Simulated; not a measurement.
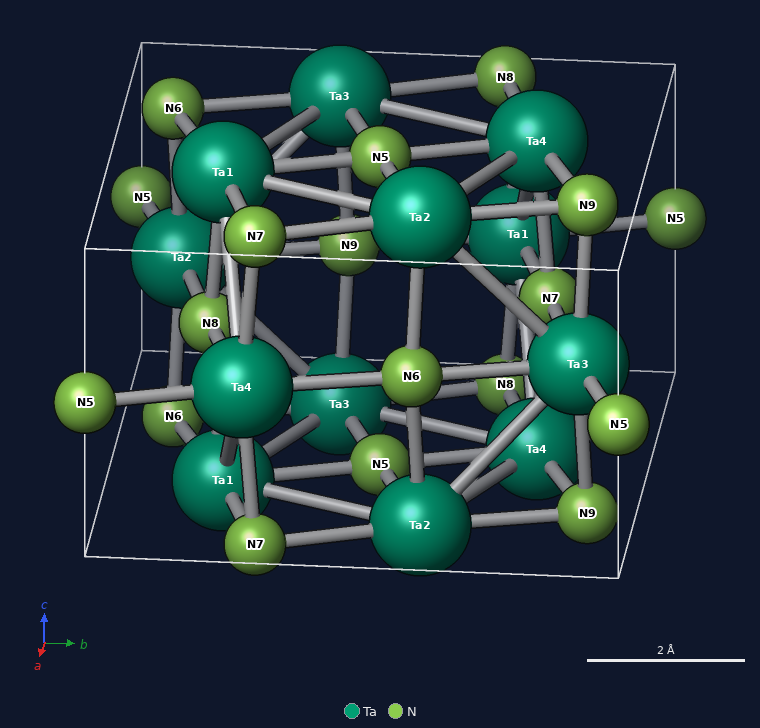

**Figure 1.** The input geometry of the first run (ball-and-stick view of the cell 2 times as large as that of the calculation, set on its symmetry axes, seen at an oblique angle; atoms are numbered from 1 in the order of the input). An atom can appear more than once, as a periodic image.

**What a change does: single-point calculation on Ta₄N₅**

System: Ta₄N₅ (9 atoms in the cell).
Method of the first run: DFT PBEsol, scalar-relativistic, plane waves, PAW, no spin polarisation.

The structure derives from a Materials Project entry. Text and figures count atoms from 1; the logs count them from 0 in places.

Input file, the first run:
```yaml
crystal:
  lattice:
    - [-3.4362702628, 3.4362702628, 2.1374763015]
    - [3.4362702628, -3.4362702628, 2.1374763015]
    - [3.4362702628, 3.4362702628, -2.1374763015]
  atoms:
    - { symbol: Ta, position: [0.78282472, 0.60542174, 0.38824646] }
    - { symbol: Ta, position: [0.39457826, 0.78282472, 0.17740297] }
    - { symbol: Ta, position: [0.60542175, 0.21717528, 0.82259703] }
    - { symbol: Ta, position: [0.21717528, 0.39457825, 0.61175354] }
    - { symbol: "N", position: [0.5, 0.5, 0.0] }
    - { symbol: "N", position: [0.90846657, 0.30903948, 0.21750605] }
    - { symbol: "N", position: [0.69096052, 0.90846657, 0.59942709] }
    - { symbol: "N", position: [0.30903948, 0.09153343, 0.40057291] }
    - { symbol: "N", position: [0.09153343, 0.69096052, 0.78249395] }
basis:
  ecutwfc: 420
kpoints:
  mp_grid: { grid: [10, 10, 10] }
hamiltonian:
  xc: pbesol
scf:
  occupations: { method: gaussian, width: 0.1 }
output:
  forces: true
  stress: true
  eigenvalues: true
  populations: true
```

Command:
```bash
dft run input.yaml --threads 2 --pin off --max-ram 5120MiB --backend cpu --events-out ev --progress --plain --runs-dir out
```

Hardware: 2 threads of Arm Neoverse V2, 24 GiB of memory available, shared host.

Output, shortened to warnings, some set-up lines, iterations and results (the first run):
```
Basis set: ecut = 420 eV, 1987 PW (Γ), exchange–correlation on 72×72×72 points (8 copies of the dense FFT grid, shifted against one another)
Symmetry: 8 space group operations
k-points: 144 of 1000
Initial density: superposition of atomic densities (neutral atoms: chi_scale 0, normalization atom), corrected by the library's trained network
[...]
SCF iter   1: F=—  HF=-41129.722033 eV  |F-HF|=—  |Δ(HF+E_count)|=         —  Δρ=1.52e-2  dr2=2.30e-1  ethr=1.77e-3  ⟨swp⟩=6.5  Hψ=27988  notcnv=0  defer=2
SCF iter   2: F=—  HF=-41129.787534 eV  |F-HF|=—  |Δ(HF+E_count)|=   6.55e-2  Δρ=2.08e-2  dr2=5.17e-1  ethr=2.99e-4  ⟨swp⟩=3.0  Hψ=12944  notcnv=0  defer=405  recentre
SCF iter   3: F=—  HF=-41129.674256 eV  |F-HF|=—  |Δ(HF+E_count)|=   1.13e-1  Δρ=4.08e-3  dr2=1.89e-2  ethr=2.99e-4  ⟨swp⟩=2.9  Hψ=11186  notcnv=0  defer=405
SCF iter   4: F=—  HF=-41129.670836 eV  |F-HF|=—  |Δ(HF+E_count)|=   3.42e-3  Δρ=6.62e-4  dr2=1.84e-4  ethr=2.45e-5  ⟨swp⟩=2.0  Hψ=10681  notcnv=0  defer=279
SCF iter   5: F=—  HF=-41129.670925 eV  |F-HF|=—  |Δ(HF+E_count)|=   8.89e-5  Δρ=1.01e-4  dr2=8.90e-6  ethr=2.40e-7  ⟨swp⟩=2.0  Hψ=9745  notcnv=0  defer=279
SCF iter   6: F=—  HF=-41129.670929 eV  |F-HF|=—  |Δ(HF+E_count)|=   4.02e-6  Δρ=2.53e-5  dr2=4.66e-7  ethr=1.16e-8  ⟨swp⟩=2.8  Hψ=13060  notcnv=0  defer=276
SCF iter   7: F=-41129.670929 eV  HF=-41129.670929 eV  |F-HF|=2.88e-8  |Δ(HF+E_count)|=   4.22e-7  Δρ=5.72e-6  dr2=2.35e-8  ethr=1.30e-10  ⟨swp⟩=11.9  Hψ=33477  notcnv=0
SCF 1 converged in 7 iterations: F = -41129.670929 eV  dr2 = 2.35e-8
SCF converged after 7 iterations
Free energy (F): -41129.670929 eV
Harris-Foulkes:  -41129.670929 eV  (|F-HF|=2.88e-8)
Internal energy: -41129.662262 eV  (E = F + TS)
E sigma→0 (E₀):  -41129.666595 eV
Entropy (-TS):   -0.008668 eV (-0.963 meV/atom)
Fermi energy:    17.917899 eV
--- Per-component energies (eV) ---
  E_band       = -366.415195
  E_kinetic    = 2120.692592
  E_local      = -3261.774024  (includes V_loc(G=0)·N_el)
  E_nonlocal   = 296.204146
  E_hartree    = 1117.900862
  E_xc         = -1168.594521
  E_vxc        = -1199.298841  (∫ρ·V_xc dr)
  E_paw        = -33703.295482  (= ΣΔE_a)
  E_vpaw       = -558.043771  (= ΣTr[D̂ρ^β])
  E_aug_tail   = 0.001095  (compensation charges beyond the density's cutoff)
  E_ewald      = -6531.792010
  E_core_change = 0.995080  (= ΣΔE_core)
  E_smearing   = -0.008668  (= −TS)
  E_closure    = -0.000000  (closes the sum)
  Σ components = -41129.670929   (vs F -41129.670929, Δ=0.00e0)
--- Forces (eV/Å), atoms counted from 1 ---
  atom   1  Ta    -0.03210203     0.18296586     0.00000000
  atom   2  Ta     0.18296586     0.03210203     0.00000000
  atom   3  Ta    -0.18296586    -0.03210203     0.00000000
  atom   4  Ta     0.03210203    -0.18296586     0.00000000
  atom   5  N     -0.00000000    -0.00000000    -0.00000000
  atom   6  N     -0.10451411    -0.08497068    -0.00000000
  atom   7  N     -0.08497068     0.10451411     0.00000000
  atom   8  N      0.08497068    -0.10451411     0.00000000
  atom   9  N      0.10451411     0.08497068    -0.00000000
  max |Σ_I F_I| component: 5.55e-17 eV/Å
--- Stress (GPa, compression-positive) ---
       -4.793436       0.000000       0.000000
       -0.000000      -4.793436       0.000000
        0.000000       0.000000      -5.848554
  P = ⅓ Tr σ = -5.1451 GPa (-51.451 kbar)
--- Löwdin populations: 9 sites ---
  site symbol       q [e]
     0     Ta     12.0380
     1     Ta     12.0380
     2     Ta     12.0380
     3     Ta     12.0380
     4      N      5.6325
     5      N      5.7233
     6      N      5.7233
     7      N      5.7233
     8      N      5.7233
  spilling = 0.004188 (of n_electrons = 77.000000)
```

For the second run the input was changed thus:
```diff
-  mp_grid: { grid: [10, 10, 10] }
+  mp_grid: { grid: [6, 6, 6] }
-  populations: true
```

What does this change do to the results?

The free energy of the second run is 3.7 meV per atom higher, which measures how much it depends on this numerical setting. The largest force goes from 0.186 to 0.237 eV/Å. The number of SCF iterations is the same. The irreducible k-points go from 144 to 36. On the same kind of shared host the second run took about 0.2 times as long.

Output, shortened to warnings, some set-up lines, iterations and results (the second run):
```
Basis set: ecut = 420 eV, 1987 PW (Γ), exchange–correlation on 72×72×72 points (8 copies of the dense FFT grid, shifted against one another)
Symmetry: 8 space group operations
k-points: 36 of 216
Initial density: superposition of atomic densities (neutral atoms: chi_scale 0, normalization atom), corrected by the library's trained network
[...]
SCF iter   1: F=—  HF=-41129.688464 eV  |F-HF|=—  |Δ(HF+E_count)|=         —  Δρ=1.52e-2  dr2=2.29e-1  ethr=1.77e-3  ⟨swp⟩=6.6  Hψ=7027  notcnv=0  defer=1
SCF iter   2: F=—  HF=-41129.737509 eV  |F-HF|=—  |Δ(HF+E_count)|=   4.90e-2  Δρ=1.93e-2  dr2=4.45e-1  ethr=2.97e-4  ⟨swp⟩=3.0  Hψ=3240  notcnv=0  defer=91
SCF iter   3: F=—  HF=-41129.640152 eV  |F-HF|=—  |Δ(HF+E_count)|=   9.74e-2  Δρ=3.46e-3  dr2=1.21e-2  ethr=2.97e-4  ⟨swp⟩=2.1  Hψ=2675  notcnv=0  defer=91
SCF iter   4: F=—  HF=-41129.637506 eV  |F-HF|=—  |Δ(HF+E_count)|=   2.65e-3  Δρ=4.95e-4  dr2=1.54e-4  ethr=1.57e-5  ⟨swp⟩=2.0  Hψ=2603  notcnv=0  defer=71
SCF iter   5: F=—  HF=-41129.637544 eV  |F-HF|=—  |Δ(HF+E_count)|=   3.76e-5  Δρ=8.93e-5  dr2=7.75e-6  ethr=2.01e-7  ⟨swp⟩=2.0  Hψ=2459  notcnv=0  defer=71
SCF iter   6: F=—  HF=-41129.637553 eV  |F-HF|=—  |Δ(HF+E_count)|=   8.75e-6  Δρ=2.12e-5  dr2=2.91e-7  ethr=1.01e-8  ⟨swp⟩=2.2  Hψ=2671  notcnv=0  defer=64
SCF iter   7: F=-41129.637553 eV  HF=-41129.637553 eV  |F-HF|=2.91e-8  |Δ(HF+E_count)|=   4.21e-7  Δρ=5.05e-6  dr2=1.51e-8  ethr=1.30e-10  ⟨swp⟩=11.6  Hψ=8158  notcnv=0
SCF 1 converged in 7 iterations: F = -41129.637553 eV  dr2 = 1.51e-8
SCF converged after 7 iterations
Free energy (F): -41129.637553 eV
Harris-Foulkes:  -41129.637553 eV  (|F-HF|=2.91e-8)
Internal energy: -41129.626324 eV  (E = F + TS)
E sigma→0 (E₀):  -41129.631938 eV
Entropy (-TS):   -0.011229 eV (-1.248 meV/atom)
Fermi energy:    17.870741 eV
--- Per-component energies (eV) ---
  E_band       = -366.323148
  E_kinetic    = 2120.781781
  E_local      = -3261.849729  (includes V_loc(G=0)·N_el)
  E_nonlocal   = 296.178594
  E_hartree    = 1117.956136
  E_xc         = -1168.593863
  E_vxc        = -1199.297942  (∫ρ·V_xc dr)
  E_paw        = -33703.303409  (= ΣΔE_a)
  E_vpaw       = -558.050922  (= ΣTr[D̂ρ^β])
  E_aug_tail   = 0.001096  (compensation charges beyond the density's cutoff)
  E_ewald      = -6531.792010
  E_core_change = 0.995080  (= ΣΔE_core)
  E_smearing   = -0.011229  (= −TS)
  E_closure    = 0.000000  (closes the sum)
  Σ components = -41129.637553   (vs F -41129.637553, Δ=0.00e0)
--- Forces (eV/Å), atoms counted from 1 ---
  atom   1  Ta    -0.10360834     0.21342386     0.00000000
  atom   2  Ta     0.21342386     0.10360834     0.00000000
  atom   3  Ta    -0.21342386    -0.10360834     0.00000000
  atom   4  Ta     0.10360834    -0.21342386    -0.00000000
  atom   5  N      0.00000000    -0.00000000     0.00000000
  atom   6  N     -0.01849125    -0.04572259    -0.00000000
  atom   7  N     -0.04572259     0.01849125     0.00000000
  atom   8  N      0.04572259    -0.01849125     0.00000000
  atom   9  N      0.01849125     0.04572259     0.00000000
  max |Σ_I F_I| component: 6.25e-17 eV/Å
--- Stress (GPa, compression-positive) ---
       -5.667831       0.000000       0.000000
       -0.000000      -5.667831       0.000000
        0.000000       0.000000      -3.975198
  P = ⅓ Tr σ = -5.1036 GPa (-51.036 kbar)
```

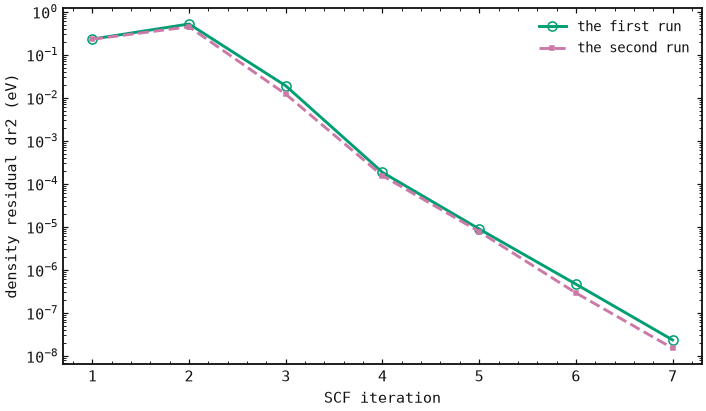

**Figure 2.** Convergence of the two runs: density residual dr2 against the SCF iteration. The first run takes 7 iterations in all, and the second run takes 7.

The two runs side by side:

```csv
quantity,the first run,the second run
outcome,converged,converged
free energy per atom (eV),−4569.9634,−4569.9597
"energy per atom, smearing taken to zero (eV)",−4569.9630,−4569.9591
gap on the mesh (eV),0.00,0.00
pressure (GPa),−5.15,−5.10
largest force (eV/Å),0.186,0.237
SCF iterations,7,7
irreducible k-points,144,36
plane waves at Γ,1987,1987
wall time (shared host),24 s,4.9 s
```

For both runs: Spin–orbit coupling is left out, which matters for Ta. The cell holds an odd number of electrons but the run has no spin polarisation. The cell is under a tension of 5.1 GPa at this level, so it is not at its volume of zero pressure.
